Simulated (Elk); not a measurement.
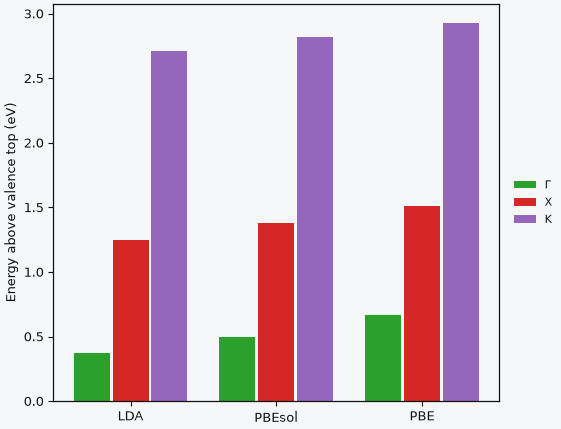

Lowest conduction level at each named k point, counted from the valence-band top at L, by several methods on one cell of rocksalt AgBr, space group Fm-3m (No. 225), 2 atoms in the primitive cell, volume scaled by a factor 0.96; cubic a = 5.663 Å. All runs are without spin-orbit coupling and carry no moments.

Q: How do the methods rank at Γ?

A: From low to high: LDA 0.37, PBEsol 0.50, PBE 0.67 eV.

Q: Do the methods agree on which of these conduction levels is lowest?

A: Yes: all put it at Γ.

```csv
method,program,Γ (eV),X (eV),K (eV)
LDA,Elk,0.37,1.25,2.71
PBEsol,Elk,0.50,1.38,2.82
PBE,Elk,0.67,1.51,2.93
```

Settings. LDA: all-electron APW+lo, 8×8×8 k mesh, Fermi-Dirac smearing of 0.05 eV (Elk 11.2.3 (patched build)). PBEsol: all-electron APW+lo, 8×8×8 k mesh, Fermi-Dirac smearing of 0.05 eV (Elk 11.2.3 (patched build)). PBE: all-electron APW+lo, 8×8×8 k mesh, Fermi-Dirac smearing of 0.05 eV (Elk 11.2.3 (patched build)).

These are three of the 6 methods that were run on this cell. Spin-orbit coupling is left out, which matters for Br. LDA, GGA and most meta-GGA functionals understate gaps.

Wall time of the runs with 2 atoms in the input: PBEsol equation of state, 9.7 s on 4 threads of AMD EPYC 9R45 (Zen 5); LDA equation of state, 12 s on 4 threads of Intel Xeon 6975P-C (Granite Rapids); PBE equation of state, 19 s on 4 threads of Arm Neoverse V2. The times give a sense of scale, and aren't a controlled comparison. The hosts were shared with other jobs, which can slow a run.
